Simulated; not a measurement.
## Electronic structure of SiO2 in real space

Input file:

```
crystal:
  lattice:
    - [-2.837898, 2.837898, 5.66021]
    - [2.837898, -2.837898, 5.66021]
    - [2.837898, 2.837898, -5.66021]
  atoms:
    - { symbol: Si, position: [0.875, 0.263618, 0.888618] }
    - { symbol: Si, position: [0.013618, 0.625, 0.888618] }
    - { symbol: Si, position: [0.736382, 0.125, 0.111382] }
    - { symbol: Si, position: [0.375, 0.986382, 0.111382] }
    - { symbol: O, position: [0.633727, 0.133727, 0.5] }
    - { symbol: O, position: [0.467877, 0.967877, 0.935754] }
    - { symbol: O, position: [0.032123, 0.532123, 0.064246] }
    - { symbol: O, position: [0.116273, 0.116273, 0.0] }
    - { symbol: O, position: [0.883727, 0.883727, 0.0] }
    - { symbol: O, position: [0.866273, 0.366273, 0.5] }
    - { symbol: O, position: [0.282123, 0.717877, 0.0] }
    - { symbol: O, position: [0.717877, 0.282123, 0.0] }
hamiltonian:
  xc: pbe
  pseudopotentials: { kind: paw }
kpoints:
  mp_grid: { grid: [7, 7, 7] }
scf:
  occupations: { method: fermi_dirac, width: 0.05 }
basis:
  ecutwfc: "500 eV"
output:
  forces: true
  stress: true
  eigenvalues: true
  write_density: true
  write_potential: true
  elf: true
  volumetric_format: npy
```

Run with:

```sh
dft run input.yaml --threads 4 --pin off --max-ram 11264MiB --backend cpu --events-out ev --progress --plain --runs-dir out
```

Below, planes, directions and counts refer to the conventional cell (a = 5.68 Å, b = 5.68 Å, c = 11.32 Å, α = 90.00°, β = 90.00°, γ = 90.00°).

Space group I4₁22; a cell that goes back to a database of computed crystals (as listed there, or changed since), not necessarily the ambient phase.

Method: Kohn-Sham DFT of a periodic cell, PBE, built-in PAW.

Core electrons are frozen (PAW), and the valence fields are smoothed inside the atomic spheres.

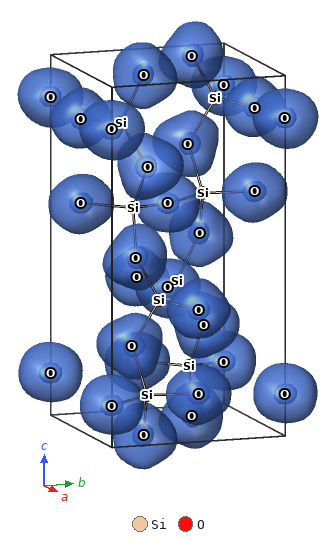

Figure 1. Isosurface of the ELF at 0.65 (blue), seen slightly off an axis. Core shells and regions of very low density are left out. Sticks mark near contacts.

Describe the localisation domains.

Answer. At this value the surface marks out 16 regions on O in which the atom's valence shell and bonds are merged, counted in one cell of 24 atoms. Any copies at cell faces, edges or corners count once. Along the contacts the grid gives the following. Si–O (1.63 Å): the ELF peaks at about 0.85 between the atoms: a short, strongly polar bond.

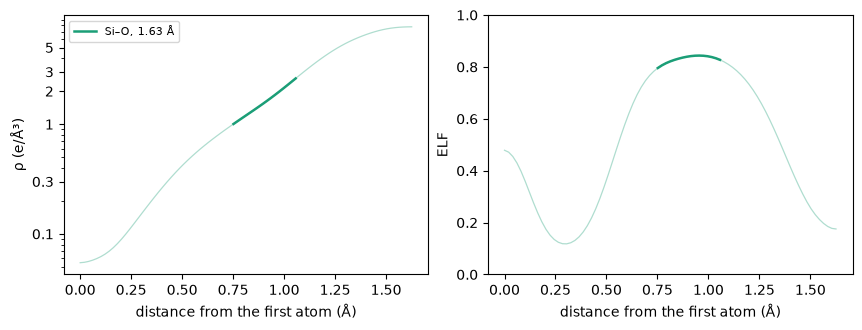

Figure 2. Valence pseudo-density and electron localisation function along straight lines between neighbouring atoms. Thin, pale parts lie inside the atomic spheres.

What can be read from the curves?

Answer. Si–O (1.63 Å): ρ at the midpoint is about 1.2 e/Å³; the ELF peaks at about 0.85 between the atoms (a polar covalent bond).

Does the calculation make it a metal, or give it a gap?

Answer. It is gapped, with a Kohn–Sham gap of 4.8 eV on the k-point mesh, an upper bound to the gap of this method.

The PBE single point behind this (12 atoms in its input) needed 13 s of wall time on 4 threads of Arm Neoverse V2, with a peak memory of 0.74 GiB. The host was shared, so the time is rough. The program was a development build.
